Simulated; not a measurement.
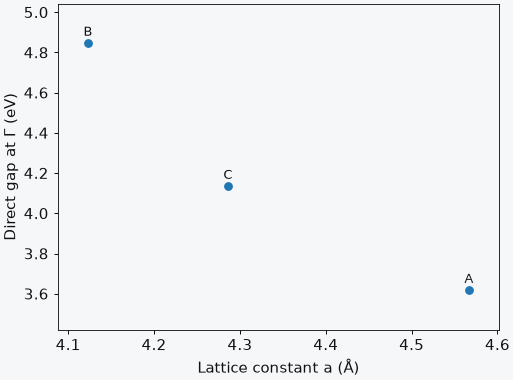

Direct gap at Γ, for three CsCl-type crystals against the lattice constant, each in its database cell. All by LAPW with LDA, without spin-orbit coupling, no moments; potentials: all-electron LAPW.

Q: Which letter is which compound? They are CsCl, CsBr and CsI.

A: A is CsI; B is CsCl; C is CsBr.

Q: How does the value at Γ change from Cl to I?

A: CsCl 4.85, CsBr 4.13 and CsI 3.62 eV: it falls at each step to the heavier element.

| compound | a (Å) | k mesh | Γ (eV) | smallest gap found (eV) |
| --- | --- | --- | --- | --- |
| CsCl | 4.123 | 6×6×6 | 4.85 | 4.85 |
| CsBr | 4.286 | 6×6×6 | 4.13 | 4.13 |
| CsI | 4.567 | 6×6×6 | 3.62 | 3.53 |

LDA, GGA and most meta-GGA functionals understate gaps. Spin-orbit coupling is left out, which matters for Cs, I and Br. In CsI the smallest gap is indirect or lies off these points.

Cost: 3 timed runs behind this (inputs of 2 atoms) took 6.3 to 7.7 s of wall time each, on one thread of Arm Neoverse V1 (where recorded). Of these: LDA band structure, 7.7 s. Some hosts were shared with other jobs. The program was a development build.
